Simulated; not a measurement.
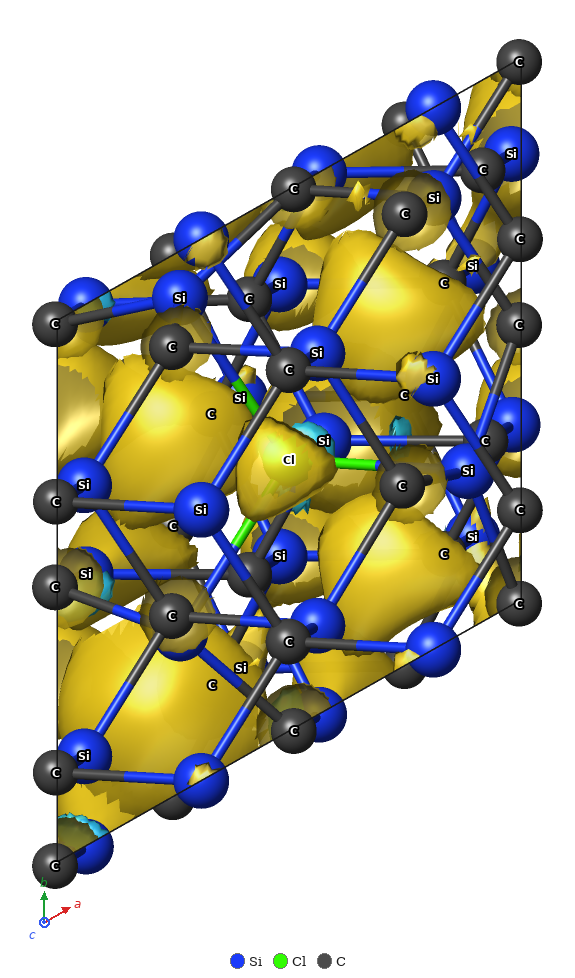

*Cl on a carbon site in SiC (48-site supercell, charge +1 at the neutral defect's positions). Change of density from the neutral defect, for each electron removed, positive where density is lost: yellow surfaces at +0.006 and cyan ones at −0.006 1/Å³, in the supercell (defect at the centre) seen along the c axis (the regions close to the nuclei are left out). Cores are masked to 0.8 Å (Si), 0.7 Å (Cl) and 0.6 Å (C).*

Host space group Cmc2_1; k mesh 2×2×2, Gaussian smearing of 0.05 eV; spin-polarised; the charge is compensated by a uniform background, with no correction for the cell's size. Periodic copies of the defect are only 6.2 Å apart, so its states may overlap. The defect started at one place with small seeded moments; other sites and spin states weren't tried.

Method: DFT PBE, scalar-relativistic, plane waves, PAW.

Core electrons are frozen (PAW), so the fields are smoothed inside the atomic spheres.

> Where does the charge come from or go?

The map is the change of the whole density, so it holds the host's screening as well as the carrier: about 10 % of it stands above the even share that like atoms far from the site hold, and about 10 % lies on the five atoms within 2.4 Å of the site, out of 48. The largest shares are on three C atoms 3.1 Å from the site (15 % together).
Shares are sums over atomic cells sized by the Bader volumes.
The moment goes from 0.4 to 0.0 μB; a value that isn't whole means levels partly filled under the smearing.
The neutral cell has no gap at its Fermi level: its highest electrons sit in a partly filled band, so moments needn't be whole; PBE's narrow gaps, its spreading of carriers and the small cell can add to this.

Timing: 4 timed runs behind this (inputs of 48 atoms) needed 3.1 s to 3.2 min of wall time each, on 4 threads of Intel Xeon Platinum 8488C (Sapphire Rapids). Launch command: `dft run input.yaml --threads 4 --pin off --max-ram 10240MiB --backend cpu --events-out ev --progress --plain --runs-dir out`. The machines were shared with other jobs. The program was a development build.
